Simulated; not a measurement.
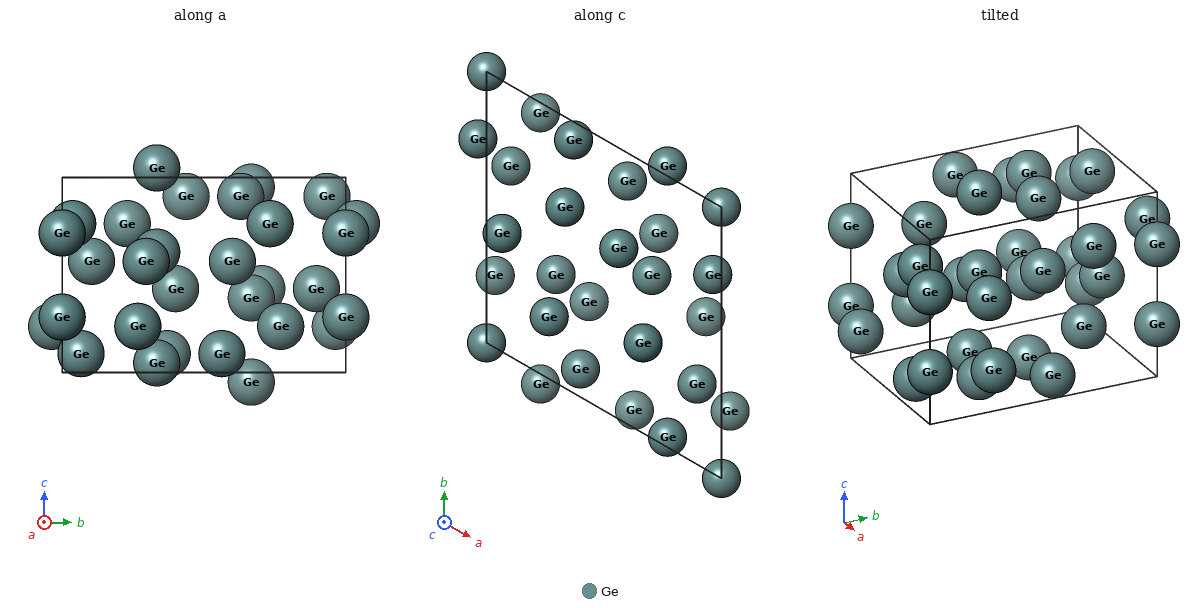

View along the a axis, along the c axis and slightly off an axis, drawn as a spheres-only model. The edges of the conventional unit cell are marked.

Cell constants: a = 9.85 Å, b = 9.85 Å, c = 5.86 Å, α = 90.00°, β = 90.00°, γ = 120.00°.

> What is the number of atoms per cell?

24 (germanium), counting shared atoms by their share.

> To which lattice type does it belong?

Rhombohedral (trigonal R) lattice; the crystal system is trigonal.

The model was built from a structure listed in the Materials Project. Earlier steps of the study, as a rule a relaxation of our own, may have changed the cell and positions, so they can lie some per cent off the listed ones. A calculation with the program used it as input.

The PBEsol single point behind this (8 atoms in its input) took 10 s of wall time on 2 threads of Arm Neoverse V2, with a peak memory of 0.66 GiB. The host was shared with other jobs. The program was a development build.
